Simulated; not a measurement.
Here is a crystal structure:

```
CELL_PARAMETERS angstrom
3.93208 0.00000 0.00000
-1.96604 3.40528 0.00000
0.00000 0.00000 4.12593
ATOMIC_POSITIONS crystal
Y 0.00000 0.00000 0.00000
H 0.33333 0.66667 0.00000
Se 0.66667 0.33333 0.50000
```

> Give a crystallographic description of this input.

The structure is one of YHSe. The lattice is primitive hexagonal and the space group P-6m2 (No. 187). Cell content 1 Y, 1 H, 1 Se; Z = 1. About every Y there are six Se and three H (3.07 Å to Se, 2.27 Å to H). The neighbours of H are three Y in a trigonal planar arrangement at 2.27 Å. The coordination shell of Se holds six Y in a trigonal prismatic arrangement at 3.07 Å. The bonds build a three-dimensional framework.

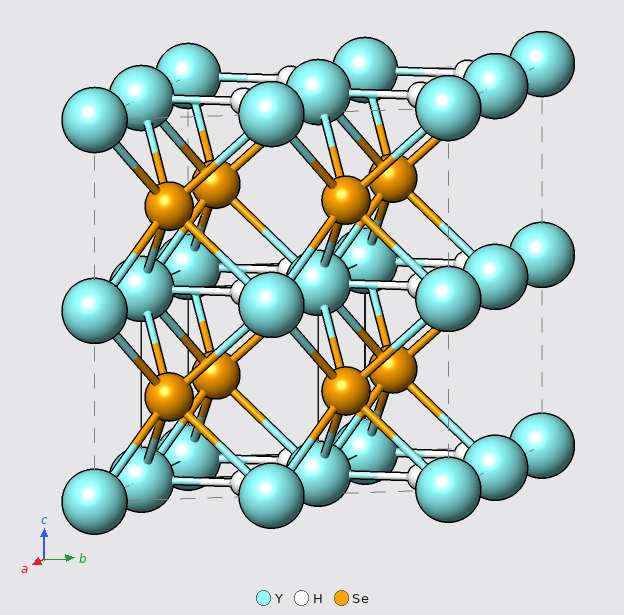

Ball-and-stick representation of a periodic structure, projected slightly off an axis. Solid lines give the conventional unit cell, repeated here 2×2×2 times.

It goes back to a structure listed in the Materials Project. The cell was then strained or its atoms displaced on purpose. An electronic-structure calculation with the program was run on it.

At this level of theory the cell isn't at rest (stretched, at -9 GPa), so its distances can differ from those at equilibrium, the more so the softer the solid.

Run time: the PBEsol single point behind this (3 atoms in its input) took 7.8 s of wall time on one thread (processor not recorded). The command was `dft run input.yaml --threads 1 --pin off --max-ram 1331MiB --backend cpu --events-out ev --progress --plain --runs-dir out`. The program was a development build.
